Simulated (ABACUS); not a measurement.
**Tune calculation, with input and output: VO₂ (part 1 of 3)**

VO₂ (P4₂/mnm, 6 atoms in the cell), computed with Kohn-Sham DFT of a periodic cell, PBEsol, unnamed-code NC PBE, spin-polarised (ABACUS 3.10.1).

The structure derives from a Materials Project entry. It belongs to a series of runs on one base structure; here: mixing_beta: 0.8.

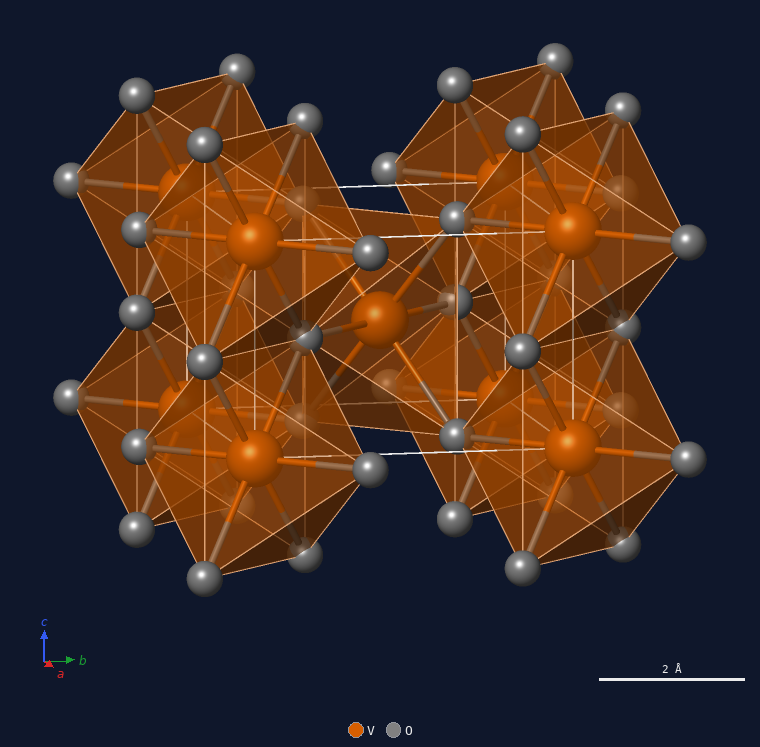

Fig. 1: The structure (polyhedral view of the cell of the calculation, seen slightly off an axis; polyhedra are completed across the faces of the cell). An atom can appear more than once, as a periodic image.

**Input**
```
INPUT_PARAMETERS
suffix              VO2
calculation         scf
basis_type          lcao
pseudo_dir          ./
orbital_dir         ./
symmetry            1
dft_functional      pbesol
ecutwfc             100
pseudo_rcut         7
nspin               2
nbands              32
ks_solver           genelpa
smearing_method     mp
smearing_sigma      0.00734986
scf_thr             1e-07
scf_nmax            60
mixing_type         broyden
mixing_beta         0.8
cal_force           1
cal_stress          1
out_mul             1
```

**File STRU**
```
ATOMIC_SPECIES
V 50.9415 V.upf
O 15.9990 O.upf

NUMERICAL_ORBITAL
V_confined-atom_7au_3s2p2d1f.orb
O_confined-atom_6au_2s2p1d.orb

LATTICE_CONSTANT
1.8897261246

LATTICE_VECTORS
4.5072020454 0.0000000000 0.0000000000
0.0000000000 4.5072020454 0.0000000000
0.0000000000 0.0000000000 3.0444500000

ATOMIC_POSITIONS
Direct

V
0.0
2
0.5000000000 0.5000000000 0.5000000000 1 1 1 mag 2
0.0000000000 0.0000000000 0.0000000000 1 1 1 mag 2

O
0.0
4
0.2003580000 0.7996420000 0.5000000000 1 1 1 mag 0
0.7996420000 0.2003580000 0.5000000000 1 1 1 mag 0
0.7003580000 0.7003580000 0.0000000000 1 1 1 mag 0
0.2996420000 0.2996420000 0.0000000000 1 1 1 mag 0
```

**File KPT**
```
K_POINTS
0
Gamma
6 6 8 0 0 0
```

Launched with:
```bash
OMP_NUM_THREADS=1 mpirun -np 16 abacus > log
```

**Output**
```
ABACUS v3.10.1

               Atomic-orbital Based Ab-initio Computation at UStc

 ------------------------------------------------------------------------------------

 READING GENERAL INFORMATION
                           global_out_dir = OUT.VO2/
                           global_in_card = INPUT
                               pseudo_dir = ./
                              orbital_dir = ./
                                    DSIZE = 16
                                    GSIZE = 1

 READING UNITCELL INFORMATION
                                    ntype = 2
                  lattice constant (Bohr) = 1.88973
              lattice constant (Angstrom) = 1

 READING ATOM TYPE 1
                               atom label = V
                      L=0, number of zeta = 3
                      L=1, number of zeta = 2
                      L=2, number of zeta = 2
                      L=3, number of zeta = 1
             number of atom for this type = 2
               magnetization of element 1 = 2

 READING ATOM TYPE 2
                               atom label = O
                      L=0, number of zeta = 2
                      L=1, number of zeta = 2
                      L=2, number of zeta = 1
             number of atom for this type = 4
               magnetization of element 2 = 0

                        TOTAL ATOM NUMBER = 6
DIRECT COORDINATES
    atom                   x                   y                   z     mag                  vx                  vy                  vz
taud_V1            0.5000000000        0.5000000000        0.5000000000  2.0000        0.0000000000        0.0000000000        0.0000000000
taud_V2            0.0000000000        0.0000000000        0.0000000000  2.0000        0.0000000000        0.0000000000        0.0000000000
taud_O1            0.2003580000        0.7996420000        0.5000000000  0.0000        0.0000000000        0.0000000000        0.0000000000
taud_O2            0.7996420000        0.2003580000        0.5000000000  0.0000        0.0000000000        0.0000000000        0.0000000000
taud_O3            0.7003580000        0.7003580000        0.0000000000  0.0000        0.0000000000        0.0000000000        0.0000000000
taud_O4            0.2996420000        0.2996420000        0.0000000000  0.0000        0.0000000000        0.0000000000        0.0000000000

                          Volume (Bohr^3) = 417.368
                             Volume (A^3) = 61.8475

 Lattice vectors: (Cartesian coordinate: in unit of a_0)
              +4.5072                  +0                  +0
                   +0             +4.5072                  +0
                   +0                  +0            +3.04445
 Reciprocal vectors: (Cartesian coordinate: in unit of 2 pi/a_0)
            +0.221867                  -0                  +0
                   -0           +0.221867                  -0
                   +0                  -0           +0.328467
 The esolver type has been set to : ksdft_lcao

                PAO radial cut off (Bohr) = 7

 Read in pseudopotential file is V.upf
                     pseudopotential type = NC
          exchange-correlation functional = PBE
                 nonlocal core correction = 1
                        valence electrons = 13
                                     lmax = 2
                           number of zeta = 4
                     number of projectors = 6
                           L of projector = 0
                           L of projector = 0
                           L of projector = 1
                           L of projector = 1
                           L of projector = 2
                           L of projector = 2
 XC functional updated to : pbesol
          exchange-correlation functional = PBESOL
                PAO radial cut off (Bohr) = 7

 Read in pseudopotential file is O.upf
                     pseudopotential type = NC
          exchange-correlation functional = PBE
                 nonlocal core correction = 1
                        valence electrons = 6
                                     lmax = 2
                           number of zeta = 2
                     number of projectors = 5
                           L of projector = 0
                           L of projector = 0
                           L of projector = 1
                           L of projector = 1
                           L of projector = 2
 XC functional updated to : pbesol
          exchange-correlation functional = PBESOL
     initial pseudo atomic orbital number = 36
 The readin total magnetization is 4

 SETUP THE ELECTRONS NUMBER
             electron number of element V = 13
       total electron number of element V = 26
             electron number of element O = 6
       total electron number of element O = 24
            AUTOSET number of electrons:  = 50
                           occupied bands = 25
                                   NLOCAL = 104
                                   NBANDS = 32
                                   NBANDS = 32
                                   NLOCAL = 104

%%%%%%%%%%%%%%%%%%%%%%%%%%%%%%%%%%%%%%%%%%%%%%%%%%%%%%%%%%%%%%%%%%%%%%%%%%%%%%%%%%%%%%%%%%%%%%%%%%%%%%%%%%
 Warning: the number of valence electrons in pseudopotential > 5 for V: [Ar] 3d3 4s2
 Pseudopotentials with additional electrons can yield (more) accurate outcomes, but may be less efficient.
 If you're confident that your chosen pseudopotential is appropriate, you can safely ignore this warning.
%%%%%%%%%%%%%%%%%%%%%%%%%%%%%%%%%%%%%%%%%%%%%%%%%%%%%%%%%%%%%%%%%%%%%%%%%%%%%%%%%%%%%%%%%%%%%%%%%%%%%%%%%%

 SETUP THE PLANE WAVE BASIS
 energy cutoff for charge/potential (unit:Ry) = 400
            fft grid for charge/potential = [ 60, 60, 40 ]
                        fft grid division = [ 5, 5, 4 ]
        big fft grid for charge/potential = [ 12, 12, 10 ]
                                     nbxx = 144
                                     nrxx = 14400

 SETUP PLANE WAVES FOR CHARGE/POTENTIAL
                    number of plane waves = 56461
                         number of sticks = 2313

 PARALLEL PW FOR CHARGE/POTENTIAL
     PROC   COLUMNS(POT)             PW
        1            144           3530
        2            145           3531
        3            145           3529
        4            145           3529
        5            145           3529
        6            145           3529
        7            145           3529
        8            145           3529
        9            145           3529
       10            145           3529
       11            144           3528
       12            144           3528
       13            144           3528
       14            144           3528
       15            144           3528
       16            144           3528
 --------------- sum -------------------
       16           2313          56461
                            number of |g| = 1440
                                  max |g| = 36.1757
                                  min |g| = 0.246125

----------- Double Check Mixing Parameters Begin ------------
mixing_type: broyden
mixing_beta: 0.8
mixing_gg0: 1
mixing_gg0_min: 0.1
mixing_beta_mag: 1.6
mixing_gg0_mag: 0
mixing_ndim: 8
----------- Double Check Mixing Parameters End ------------

 LATTICE VECTORS: (CARTESIAN COORDINATE: IN UNIT OF A0)
              +4.5072                  +0                  +0
                   +0             +4.5072                  +0
                   +0                  +0            +3.04445
                       right hand lattice = 1
                                   NORM_A = 4.5072
                                   NORM_B = 4.5072
                                   NORM_C = 3.04445
                           ALPHA (DEGREE) = 90
                           BETA  (DEGREE) = 90
                           GAMMA (DEGREE) = 90

 The lattice vectors have been changed (STRU_SIMPLE.cif)

(for optimal symmetric configuration:)
                             BRAVAIS TYPE = 5
                     BRAVAIS LATTICE NAME = 05. Tetrogonal P (simple)
                                    ibrav = 5
                                    IBRAV = 5
                                  BRAVAIS = SIMPLE TETROGONAL CELL
                       LATTICE CONSTANT A = 4.5072
                                C/A RATIO = 0.675463
Original cell was already a primitive cell.
                        ROTATION MATRICES = 16
              PURE POINT GROUP OPERATIONS = 8
                   SPACE GROUP OPERATIONS = 16
                                       C2 = 3
                                       C3 = 0
                                       C4 = 0
                                       C6 = 0
                                       S1 = 3
                                       S3 = 0
                                       S4 = 0
                                       S6 = 0
                              POINT GROUP = D_2h
               POINT GROUP IN SPACE GROUP = D_4h

 SETUP K-POINTS
                                    nspin = 2
                   Input type of k points = Monkhorst-Pack(Gamma)
                                   nkstot = 288
                       right hand lattice = 1
(for reciprocal lattice: )
                             BRAVAIS TYPE = 5
                     BRAVAIS LATTICE NAME = 05. Tetrogonal P (simple)
                                    ibrav = 5
                       right hand lattice = 1
(for k-lattice: )
                             BRAVAIS TYPE = 5
                     BRAVAIS LATTICE NAME = 05. Tetrogonal P (simple)
                                    ibrav = 5
                       right hand lattice = 1
                        ROTATION MATRICES = 16
                               nkstot_ibz = 50
K-POINTS REDUCTION ACCORDING TO SYMMETRY
     IBZ    DIRECT_X    DIRECT_Y    DIRECT_Z  WEIGHT  ibz2bz
       1  0.00000000  0.00000000  0.00000000  0.0035       0
       2  0.16666667  0.00000000  0.00000000  0.0139       1
       3  0.33333333  0.00000000  0.00000000  0.0139       2
       4  0.50000000  0.00000000  0.00000000  0.0069       3
       5  0.16666667  0.16666667  0.00000000  0.0139       7
       6  0.33333333  0.16666667  0.00000000  0.0278       8
       7  0.50000000  0.16666667  0.00000000  0.0139       9
       8  0.33333333  0.33333333  0.00000000  0.0139      14
       9  0.50000000  0.33333333  0.00000000  0.0139      15
      10  0.50000000  0.50000000  0.00000000  0.0035      21
      11  0.00000000  0.00000000  0.12500000  0.0069      36
      12  0.16666667  0.00000000  0.12500000  0.0278      37
      13  0.33333333  0.00000000  0.12500000  0.0278      38
      14  0.50000000  0.00000000  0.12500000  0.0139      39
      15  0.16666667  0.16666667  0.12500000  0.0278      43
      16  0.33333333  0.16666667  0.12500000  0.0556      44
      17  0.50000000  0.16666667  0.12500000  0.0278      45
      18  0.33333333  0.33333333  0.12500000  0.0278      50
      19  0.50000000  0.33333333  0.12500000  0.0278      51
      20  0.50000000  0.50000000  0.12500000  0.0069      57
      21  0.00000000  0.00000000  0.25000000  0.0069      72
      22  0.16666667  0.00000000  0.25000000  0.0278      73
      23  0.33333333  0.00000000  0.25000000  0.0278      74
      24  0.50000000  0.00000000  0.25000000  0.0139      75
      25  0.16666667  0.16666667  0.25000000  0.0278      79
      26  0.33333333  0.16666667  0.25000000  0.0556      80
      27  0.50000000  0.16666667  0.25000000  0.0278      81
      28  0.33333333  0.33333333  0.25000000  0.0278      86
      29  0.50000000  0.33333333  0.25000000  0.0278      87
      30  0.50000000  0.50000000  0.25000000  0.0069      93
[... 20 further k points ...]

                               nkstot now = 50
[... K-POINTS DIRECT COORDINATES: 50 rows ...]

           k-point number in this process = 50
       minimum distributed K point number = 50
[... stars of the k points ...]
                             nks(nspin=2) = 100
                          nkstot(nspin=2) = 100

[... K-POINTS CARTESIAN COORDINATES: 100 rows ...]

[... K-POINTS DIRECT COORDINATES: 100 rows ...]

 SETUP PLANE WAVES FOR WAVE FUNCTIONS
     energy cutoff for wavefunc (unit:Ry) = 100
              fft grid for wave functions = [ 60, 60, 40 ]
                    number of plane waves = 8747
                         number of sticks = 673
```

Run time: the ABACUS run behind this (6 atoms in its input) took 14 s of wall time on 16 MPI ranks of Intel Xeon 6975P-C (Granite Rapids).
